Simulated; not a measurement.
System: TaN, space group P-6m2 (No. 187).

Starting cell:
```yaml
crystal:
  lattice:
    - [0.00000, 0.00000, 2.89777]
    - [2.95018, 0.00000, 0.00000]
    - [0.00000, 5.10987, 0.00000]
  atoms:
    - { symbol: Ta, position: [0.50000, 0.00000, 0.33333] }
    - { symbol: Ta, position: [0.50000, 0.50000, 0.83333] }
    - { symbol: N, position: [0.00000, 0.50000, 0.50000] }
    - { symbol: N, position: [0.00000, 0.00000, 0.00000] }
```

Displacement pattern for amplitude 1 (x, y, z for each atom, in the order of the cell):
```json
{"atom": "Ta1", "x": "0.00", "y": "-0.08", "z": "0.00"}
{"atom": "Ta2", "x": "0.00", "y": "-0.08", "z": "0.00"}
{"atom": "N3", "x": "0.00", "y": "1.00", "z": "0.00"}
{"atom": "N4", "x": "0.00", "y": "1.00", "z": "0.00"}
```

Calculation: a normal mode of the cell frozen into a crystal at growing amplitude, by plane-wave density functional theory with PAW datasets, free energies less that of the undisturbed cell, pressure positive in compression; scalar-relativistic. Level: PBE, no spin polarisation.

wave cutoff 420 eV; k mesh 20×20×12; occupations Gaussian; smearing width 0.15 eV; k shift (0, 0, 0) (mesh steps); start relaxed.

What does the calculation give for the energy change, force along the mode and pressure against mode amplitude? The mode amplitude takes the values −0.12, −0.09, −0.06, 0.00, 0.03, 0.09, 0.12 Å.

The energy rises on both sides of the starting structure, which is therefore the lowest of these points. The energy change is 198.2 meV/cell at mode amplitude −0.12 Å and 217.7 meV/cell at 0.12 Å; the lowest computed point is at mode amplitude 0.00 Å (0.0 meV/cell). The force along the mode falls from 3.19 eV/Å at mode amplitude −0.12 Å to −3.70 eV/Å at 0.12 Å, and changes sign near 0.00 Å. The pressure goes from 1.985 GPa at mode amplitude −0.12 Å to 2.367 GPa at 0.12 Å, not monotonically, with a low of 0.004 GPa at 0.00 Å. The harmonic force constant k (E = k x²/2 near the start) is 29.1 eV/Å².

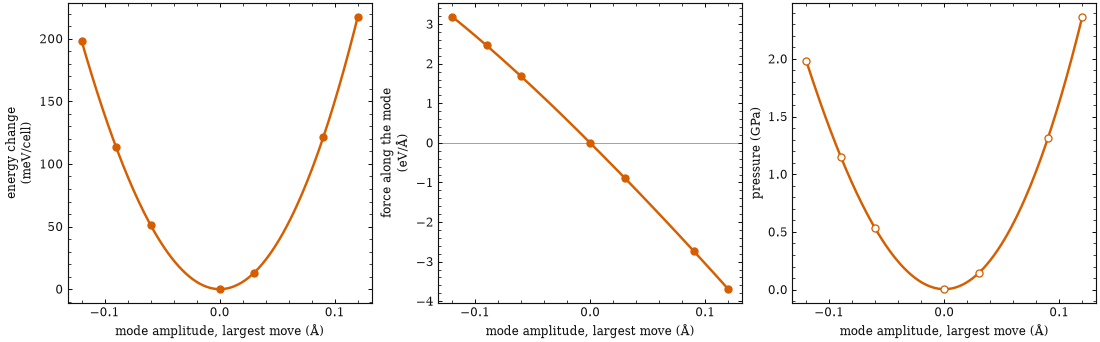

Timing: 7 of the runs behind this (PBE single point; inputs of 4 atoms) took 64 to 90 s of wall time each (median 67 s), on 2 threads of AMD EPYC (Zen 3). Launch command: `dft run input.yaml --threads 2 --pin off --max-ram 5120MiB --backend cpu --events-out ev --progress --plain --runs-dir out`. The hosts were shared with other jobs. The program was a development build.
